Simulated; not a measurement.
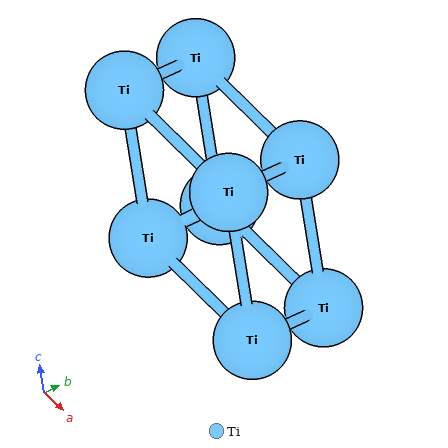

System: Ti, space group Im-3m (No. 229). The picture shows the cell.

The given structure:
```
CELL_PARAMETERS angstrom
-1.58701 1.58701 1.58701
1.58701 -1.58701 1.58701
1.58701 1.58701 -1.58701
ATOMIC_POSITIONS crystal
Ti 0.00000 0.00000 0.00000
```

Method: harmonic phonon frequencies at the irreducible points of a q mesh with atoms at rest in the given cell, q in fractions of the reciprocal cell vectors, no long-range term at q = 0, imaginary frequencies are negative, the first points where there are many; plane waves with PAW datasets. Level: LDA, no spin polarisation.

- wave cutoff: 420 eV
- k mesh: 20×20×20
- occupations: Fermi–Dirac
- smearing width: 0.15 eV
- pressure: 0 GPa
- phonon method: linear response
- q mesh: 2×2×2

Describe the result: the phonon frequencies at several wave vectors (in fractions of the reciprocal vectors of the given cell).

One mode is imaginary at (0 0 −0.5), the softest at 124.0i cm⁻¹, so the structure is dynamically unstable. The highest mode among the wave vectors computed lies at 231.6 cm⁻¹, at (−0.5 −0.5 −0.5).

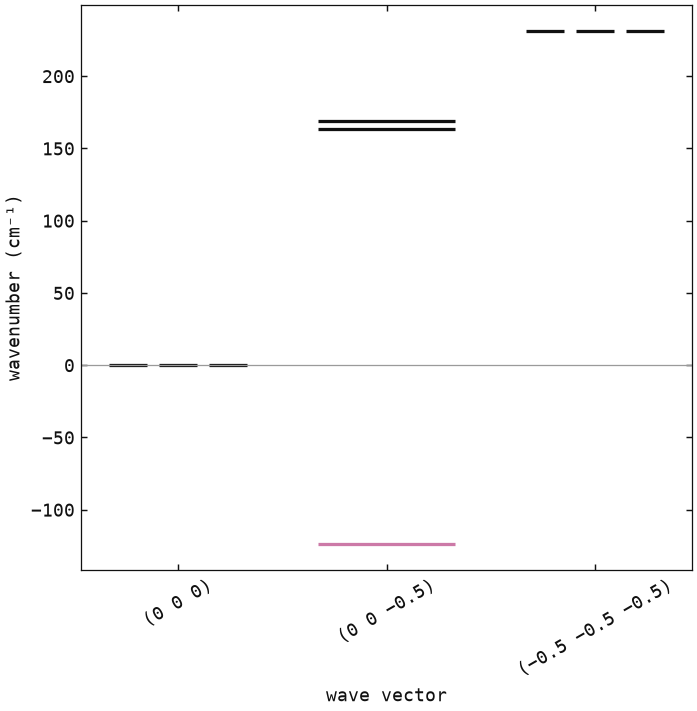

Imaginary frequencies are drawn as negative.

Limits of the calculation: metal sensitive to the k mesh; vibrations at or below zero.

Timing: the LDA phonon run behind this needed 28 s of wall time on one thread of AMD EPYC 9R45 (Zen 5), with a peak memory of 1.2 GiB. Command: `dft run input.yaml --threads 1 --pin off --max-ram 3072MiB --backend cpu --events-out ev --progress --plain --runs-dir out`. The host was shared with other jobs. The program was a development build.
